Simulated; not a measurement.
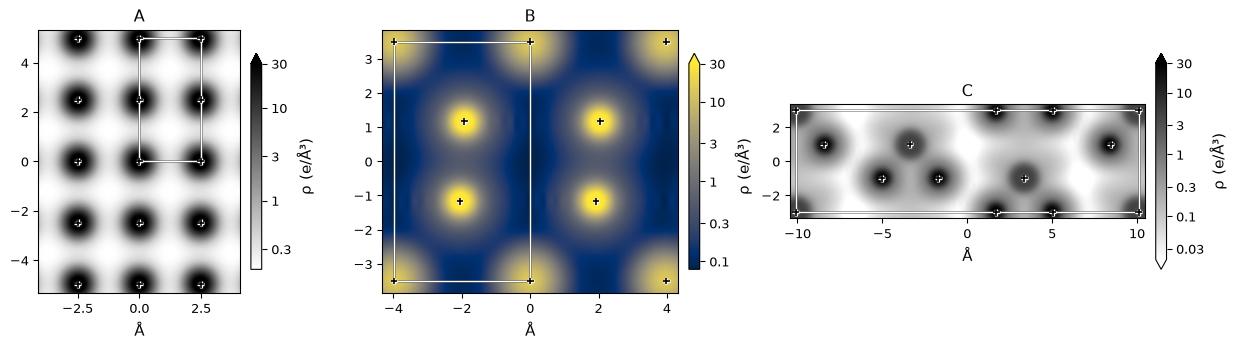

The valence pseudo-density of 3 systems, each on a plane through atoms (crosses mark nuclei in the plane).

Theory: DFT, LDA, PAW with the program's default frozen-core files, scalar-relativistic.

System 1: EuGe2, the (110) plane of the conventional cell. Space group P-3m1; a cell that goes back to a database of computed crystals (as listed there, or changed since), not necessarily the ambient phase; computed pressure about 5 GPa in this cell; computed without spin polarisation; no Hubbard U on the f states and no spin–orbit coupling.

```xyz
3
Lattice="4.0458 0.0000 0.0000 -2.0229 3.5038 0.0000 0.0000 0.0000 3.9831" Properties=species:S:1:pos:R:3 pbc="T T T"
Eu    0.0000    0.0000    0.0000
Ge    2.0229    1.1679    2.0542
Ge    0.0000    2.3359    1.9289
```

System 2: TaSe2, the (110) plane of the conventional cell. Space group R3m; a cell that goes back to a database of computed crystals (as listed there, or changed since), not necessarily the ambient phase; not relaxed (largest force 0.4 eV/Å); computed pressure about −5 GPa in this cell; the program warned that a starting moment wasn't kept; spin-polarised, but the moments vanished.

```
CELL_PARAMETERS angstrom
3.47181 0.00000 0.00000
-1.73590 3.00667 0.00000
0.00000 0.00000 20.21780
ATOMIC_POSITIONS crystal
Ta 0.00000 0.00000 0.99994
Ta 0.66667 0.33333 0.33327
Ta 0.33333 0.66667 0.66660
Se 0.66667 0.33333 0.08222
Se 0.33333 0.66667 0.41556
Se 0.00000 0.00000 0.74889
Se 0.33333 0.66667 0.25084
Se 0.00000 0.00000 0.58417
Se 0.66667 0.33333 0.91750
```

System 3: Ni, the (010) plane of the calculation cell. Space group Fm-3m; computed pressure about −17 GPa in this cell; spin-polarised.

```
CELL_PARAMETERS angstrom
0.00000 1.76194 1.76194
-3.52387 0.00000 0.00000
0.00000 -3.52387 3.52387
ATOMIC_POSITIONS crystal
Ni 0.00000 0.00000 0.00000
Ni 0.00000 0.00000 0.50000
Ni 0.50000 0.50000 0.25000
Ni 0.50000 0.50000 0.75000
```

Question: Match each panel to its system.

Answer: Panel A is system 3, Ni: the plane holds Ni. Ni–Ni (2.49 Å): the density is about 0.32 e/Å³ at the midpoint. Panel B is system 1, EuGe2: the plane holds Eu and Ge. Ge–Ge (2.34 Å): the density is about 0.52 e/Å³ at the midpoint. Panel C is system 2, TaSe2: the plane holds Ta and Se. Ta–Se (2.60 Å): ρ is about 0.48 e/Å³ halfway.

Run times: 3 timed runs behind this (inputs of 3 to 4 atoms) needed 4.2 to 80 s of wall time each, on 2 threads of various AMD EPYC, Arm Neoverse and Intel Xeon processors. Launch command: `dft run input.yaml --threads 2 --pin off --max-ram 6144MiB --backend cpu --events-out ev --progress --plain --runs-dir out`. The hosts were shared, and the program was a development build.
